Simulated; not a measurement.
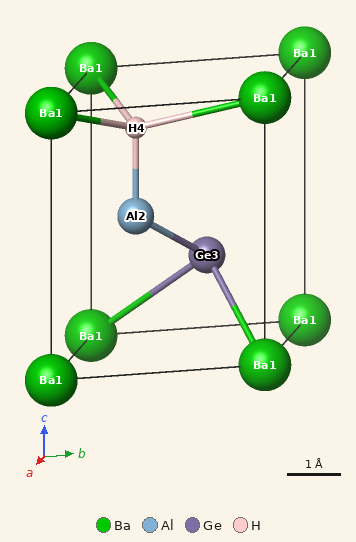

Fig. 1: The structure as given in the input (ball-and-stick view of the cell of the calculation, set on other vectors, seen slightly off an axis; atoms are numbered from 1 in the order of the input). An atom can appear more than once, as a periodic image.

# BaAlGeH: one change and its effect

System: BaAlGeH (P1, 4 atoms in the cell).
Method of run A: DFT r2SCAN, scalar-relativistic, plane waves, PAW, no spin polarisation.

The structure derives from an entry of the Crystallography Open Database. Text and figures count atoms from 1; the logs count them from 0 in places.

Input file, run A:
```yaml
crystal:
  lattice:
    - [4.3448392139, 0.0, 0.0]
    - [-2.172419607, 3.7627411346, 0.0]
    - [0.0, 0.0, 5.21606]
  atoms:
    - { symbol: Ba, position: [0.0, 0.0, 0.0] }
    - { symbol: Al, position: [0.6666666667, 0.3333333333, 0.5395] }
    - { symbol: Ge, position: [0.1793085214, 0.5539126787, 0.3400706483] }
    - { symbol: H, position: [0.6666666667, 0.3333333333, 0.8703] }
basis:
  ecutwfc: 500
kpoints:
  mp_grid: { grid: [6, 6, 6] }
hamiltonian:
  xc: r2scan
scf:
  occupations: { method: gaussian, width: 0.05 }
output:
  forces: true
  stress: true
  eigenvalues: true
```

Command:
```bash
dft run input.yaml --threads 1 --pin off --max-ram 2560MiB --backend cpu --events-out ev --progress --plain --runs-dir out
```

Hardware: 1 thread of Arm Neoverse V1, 24 GiB of memory available, shared host.

Output, shortened to warnings, some set-up lines, iterations and results (run A):
```
Basis set: ecut = 500 eV, 2173 PW (Γ), exchange–correlation on 128×128×160 points (64 copies of the dense FFT grid, shifted against one another)
Symmetry: 1 space group operations
k-points: 112 of 216 (time reversal used)
Initial density: superposition of atomic densities (neutral atoms: chi_scale 0, normalization atom), corrected by the library's trained network
[...]
SCF iter   1: F=—  HF=-10824.208847 eV  |F-HF|=—  |Δ(HF+E_count)|=         —  Δρ=6.19e-3  dr2=6.36e-2  dr2_τ=1.53e-2  ethr=1.77e-3  ⟨swp⟩=7.2  Hψ=12171  notcnv=0
SCF iter   2: F=—  HF=-10824.280550 eV  |F-HF|=—  |Δ(HF+E_count)|=   7.17e-2  Δρ=3.02e-3  dr2=1.22e-2  dr2_τ=2.19e-4  ethr=2.27e-4  ⟨swp⟩=3.0  Hψ=5119  notcnv=0
SCF iter   3: F=—  HF=-10824.279703 eV  |F-HF|=—  |Δ(HF+E_count)|=   8.47e-4  Δρ=1.43e-3  dr2=1.97e-3  dr2_τ=6.01e-5  ethr=4.37e-5  ⟨swp⟩=2.0  Hψ=3919  notcnv=0
SCF iter   4: F=—  HF=-10824.279788 eV  |F-HF|=—  |Δ(HF+E_count)|=   8.50e-5  Δρ=4.32e-4  dr2=1.76e-4  dr2_τ=3.58e-6  ethr=7.04e-6  ⟨swp⟩=3.0  Hψ=3472  notcnv=0
SCF iter   5: F=—  HF=-10824.279861 eV  |F-HF|=—  |Δ(HF+E_count)|=   7.28e-5  Δρ=9.84e-5  dr2=1.03e-5  dr2_τ=1.55e-7  ethr=6.29e-7  ⟨swp⟩=2.0  Hψ=2494  notcnv=0
SCF iter   6: F=—  HF=-10824.279867 eV  |F-HF|=—  |Δ(HF+E_count)|=   5.67e-6  Δρ=2.01e-5  dr2=4.46e-7  dr2_τ=2.54e-8  ethr=3.70e-8  ⟨swp⟩=2.6  Hψ=3305  notcnv=0
SCF iter   7: F=-10824.279867 eV  HF=-10824.279867 eV  |F-HF|=2.11e-8  |Δ(HF+E_count)|=   2.57e-7  Δρ=5.44e-6  dr2=3.64e-8  dr2_τ=4.87e-10  ethr=3.57e-10  ⟨swp⟩=6.3  Hψ=10447 …
SCF 1 converged in 7 iterations: F = -10824.279867 eV  dr2 = 3.64e-8
SCF converged after 7 iterations
Free energy (F): -10824.279867 eV
Harris-Foulkes:  -10824.279867 eV  (|F-HF|=2.11e-8)
Internal energy: -10824.279867 eV  (E = F + TS)
E sigma→0 (E₀):  -10824.279867 eV
Entropy (-TS):   -0.000000 eV (-0.000 meV/atom)
Fermi energy:    8.229916 eV
--- Per-component energies (eV) ---
  E_band       = -198.457846
  E_kinetic    = 321.019050
  E_local      = -3099.246997  (includes V_loc(G=0)·N_el)
  E_nonlocal   = 486.765664
  E_hartree    = 1352.290173
  E_xc         = -274.078687
  E_vxc        = -261.789299  (∫ρ·V_xc dr)
  E_paw        = -7758.095375  (= ΣΔE_a)
  E_vpaw       = -362.547771  (= ΣTr[D̂ρ^β])
  E_aug_tail   = -0.000430  (compensation charges beyond the density's cutoff)
  E_vtau       = 12.762719  (kinetic-family band-sum trace: ∫τ·v_τ [+ j·A + Jᵃ·Aᵃ] dr)
  E_ewald      = -1851.857808
  E_core_change = -1.075458  (= ΣΔE_core)
  E_smearing   = -0.000000  (= −TS)
  E_closure    = 0.000000  (closes the sum)
  Σ components = -10824.279867   (vs F -10824.279867, Δ=0.00e0)
--- Forces (eV/Å), atoms counted from 1 ---
  atom   1  Ba    -0.33098135    -1.24291082    -1.51434645
  atom   2  Al    -3.06276932    -1.63613486     0.43227652
  atom   3  Ge     3.65899844     3.08356681     1.68377358
  atom   4  H     -0.26526459    -0.20454437    -0.60186462
  max |Σ_I F_I| component: 1.61e-4 eV/Å
--- Stress (GPa, compression-positive) ---
        7.380695      -0.424563      -5.442563
       -0.424566      10.351271       0.849523
       -5.442561       0.849519       5.407129
  P = ⅓ Tr σ = 7.7130 GPa (77.130 kbar)
```

Run B used a changed input.

The two runs side by side:

```csv
quantity,run A,run B
outcome,converged,converged
free energy per atom (eV),−2706.0700,−2706.5325
gap on the mesh (eV),0.28,0.71
pressure (GPa),7.71,0.81
largest force (eV/Å),5.073,1.069
SCF iterations,7,7
irreducible k-points,112,34
plane waves at Γ,2173,2173
wall time (shared host),44 s,15 s
```

Which change of the input explains these differences?

The change (lines with − go, lines with + come):
```diff
-    - { symbol: Ge, position: [0.1793085214, 0.5539126787, 0.3400706483] }
+    - { symbol: Ge, position: [0.3333333333, 0.6666666667, 0.3975853242] }
```

With the same functional and potentials, run B lies 462.5 meV per atom lower. The gap on the mesh goes from 0.28 to 0.71 eV. The pressure goes from 7.71 to 0.81 GPa. The largest force goes from 5.073 to 1.069 eV/Å. The number of SCF iterations is the same. The irreducible k-points go from 112 to 34. On the same kind of shared host run B took about 0.34 times as long.

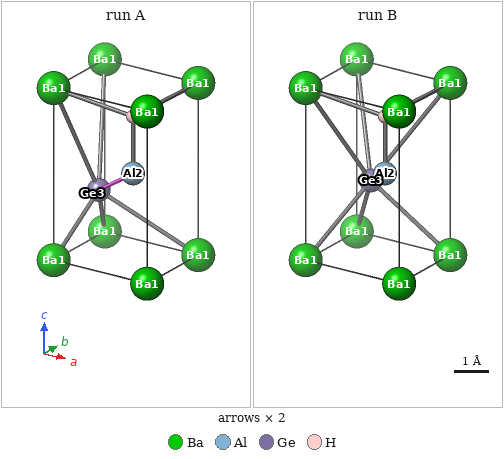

Fig. 2: The two input geometries at one scale (ball-and-stick view of the cell of the calculation, seen slightly off an axis). The pink arrows on the first give the shifts of the atoms relative to the cell, magnified 2 times. The atom that moves furthest is the Ge atom (0.67 Å). Ba and Al and H stay in place. The cell doesn't change. Among the contacts that change: Ba–Ge 4.627 → 4.021 Å, Al–Ge 3.141 → 2.615 Å, Ba–Ge 2.770 → 3.255 Å, Al–Ge 2.197 → 2.615 Å.

Output, shortened to warnings, some set-up lines, iterations and results (run B):
```
Basis set: ecut = 500 eV, 2173 PW (Γ), exchange–correlation on 128×128×160 points (64 copies of the dense FFT grid, shifted against one another)
Symmetry: 6 space group operations
k-points: 34 of 216 (time reversal used)
Initial density: superposition of atomic densities (neutral atoms: chi_scale 0, normalization atom), corrected by the library's trained network
[...]
SCF iter   1: F=—  HF=-10826.067480 eV  |F-HF|=—  |Δ(HF+E_count)|=         —  Δρ=5.30e-3  dr2=4.83e-2  dr2_τ=1.16e-2  ethr=1.77e-3  ⟨swp⟩=7.2  Hψ=3664  notcnv=0
SCF iter   2: F=—  HF=-10826.130924 eV  |F-HF|=—  |Δ(HF+E_count)|=   6.34e-2  Δρ=2.62e-3  dr2=9.78e-3  dr2_τ=2.04e-4  ethr=1.73e-4  ⟨swp⟩=3.0  Hψ=1569  notcnv=0
SCF iter   3: F=—  HF=-10826.129781 eV  |F-HF|=—  |Δ(HF+E_count)|=   1.14e-3  Δρ=1.21e-3  dr2=1.51e-3  dr2_τ=5.77e-5  ethr=3.49e-5  ⟨swp⟩=2.1  Hψ=1121  notcnv=0
SCF iter   4: F=—  HF=-10826.129853 eV  |F-HF|=—  |Δ(HF+E_count)|=   7.22e-5  Δρ=3.71e-4  dr2=1.19e-4  dr2_τ=3.23e-6  ethr=5.39e-6  ⟨swp⟩=2.6  Hψ=989  notcnv=0
SCF iter   5: F=—  HF=-10826.129901 eV  |F-HF|=—  |Δ(HF+E_count)|=   4.83e-5  Δρ=8.12e-5  dr2=6.80e-6  dr2_τ=9.99e-8  ethr=4.24e-7  ⟨swp⟩=2.5  Hψ=922  notcnv=0
SCF iter   6: F=—  HF=-10826.129904 eV  |F-HF|=—  |Δ(HF+E_count)|=   2.09e-6  Δρ=1.33e-5  dr2=1.37e-7  dr2_τ=1.17e-8  ethr=2.43e-8  ⟨swp⟩=2.7  Hψ=1051  notcnv=0
SCF iter   7: F=-10826.129904 eV  HF=-10826.129904 eV  |F-HF|=5.13e-9  |Δ(HF+E_count)|=   1.23e-7  Δρ=2.78e-6  dr2=9.89e-9  dr2_τ=1.49e-10  ethr=3.57e-10  ⟨swp⟩=5.5  Hψ=3064  …
SCF 1 converged in 7 iterations: F = -10826.129904 eV  dr2 = 9.89e-9
SCF converged after 7 iterations
Free energy (F): -10826.129904 eV
Harris-Foulkes:  -10826.129904 eV  (|F-HF|=5.13e-9)
Internal energy: -10826.129904 eV  (E = F + TS)
E sigma→0 (E₀):  -10826.129904 eV
Fermi energy:    8.032864 eV
--- Per-component energies (eV) ---
  E_band       = -196.230657
  E_kinetic    = 317.880895
  E_local      = -3010.059286  (includes V_loc(G=0)·N_el)
  E_nonlocal   = 486.401591
  E_hartree    = 1310.831104
  E_xc         = -273.075969
  E_vxc        = -260.208873  (∫ρ·V_xc dr)
  E_paw        = -7759.004701  (= ΣΔE_a)
  E_vpaw       = -364.478066  (= ΣTr[D̂ρ^β])
  E_aug_tail   = -0.000431  (compensation charges beyond the density's cutoff)
  E_vtau       = 12.571855  (kinetic-family band-sum trace: ∫τ·v_τ [+ j·A + Jᵃ·Aᵃ] dr)
  E_ewald      = -1898.027649
  E_core_change = -1.075458  (= ΣΔE_core)
  E_smearing   = -0.000000  (= −TS)
  E_closure    = -0.000000  (closes the sum)
  Σ components = -10826.129904   (vs F -10826.129904, Δ=0.00e0)
--- Forces (eV/Å), atoms counted from 1 ---
  atom   1  Ba     0.00000000    -0.00000000    -0.29077912
  atom   2  Al     0.00000000     0.00000000    -0.42869339
  atom   3  Ge    -0.00000000     0.00000000     1.06917403
  atom   4  H      0.00000000    -0.00000000    -0.34978646
  max |Σ_I F_I| component: 8.49e-5 eV/Å
--- Stress (GPa, compression-positive) ---
        1.081008       0.000000       0.000000
        0.000000       1.081008      -0.000000
        0.000000      -0.000000       0.256429
  P = ⅓ Tr σ = 0.8061 GPa (8.061 kbar)
```
